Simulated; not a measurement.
A Fermi-surface calculation for ScBe5 in space group P6/mmm.

```yaml
crystal:
  lattice:
    - [4.53656, 0.00000, 0.00000]
    - [-2.26828, 3.92878, 0.00000]
    - [0.00000, 0.00000, 3.53031]
  atoms:
    - { symbol: Sc, position: [0.00000, 0.00000, 0.00000] }
    - { symbol: Be, position: [0.33333, 0.66667, 0.00000] }
    - { symbol: Be, position: [0.66667, 0.33333, 0.00000] }
    - { symbol: Be, position: [0.50000, 0.00000, 0.50000] }
    - { symbol: Be, position: [0.50000, 0.50000, 0.50000] }
    - { symbol: Be, position: [0.00000, 0.50000, 0.50000] }
```

These are results of an electronic-structure code, DFT PBEsol, scalar-relativistic, plane waves, PAW; levels and slopes on a dense k mesh at the converged density, not measurements. No spin polarisation. The levels come from a k mesh of 24×24×28 points. Unrelaxed database geometry. The cell comes from a database of computed structures, not from a measurement.

Two bands cross the Fermi level; this is a three-dimensional metal. One further band (12) only grazes it, and is left out of the picture of the sheets. The density of states at the Fermi level is 1.6 states/eV per primitive cell. The intraband plasma frequencies along the cartesian axes x, y and z of the cell as given are 4.7, 4.7 and 5.1 eV.

Band 10: an open sheet between a filled part that runs through the repeated zones in all directions and an empty one that does so in two; mean Fermi speed 6.6 × 10⁵ m/s; weight Be (69 %) and Sc (31 %).
Band 11: an open network that joins neighbouring zones in all directions (the band is filled at Γ, A and L and empty at K, H and M); mean Fermi speed 5.7 × 10⁵ m/s.
Weights are shares of the states' density in the atoms' Voronoi cells.
The shape of the surface of band 10 changes its kind within 0.06 eV of this level, so small parts may appear, vanish, join or separate.

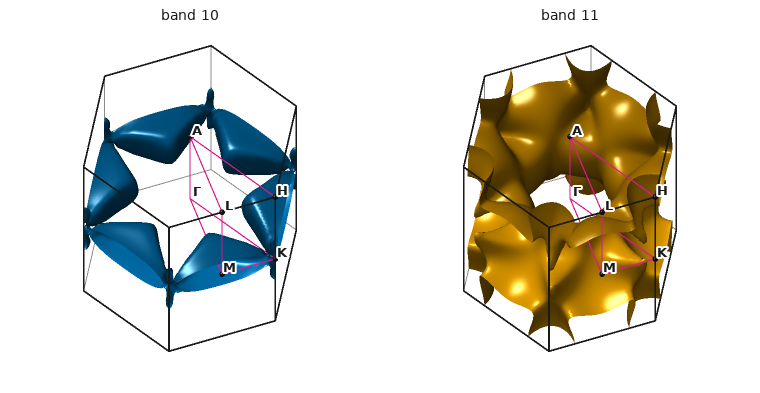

Each panel holds one band. The brighter face of a sheet looks towards empty states.

A band edge lies within 0.03 eV of the Fermi level, so pockets and density of states there aren't settled. Necks and pockets thinner than about two mesh steps aren't resolved, so separate pockets may in truth be joined.

Time for the whole run: 48 s on 2 threads of Arm Neoverse N1 (shared host), peak memory 0.7 GiB.
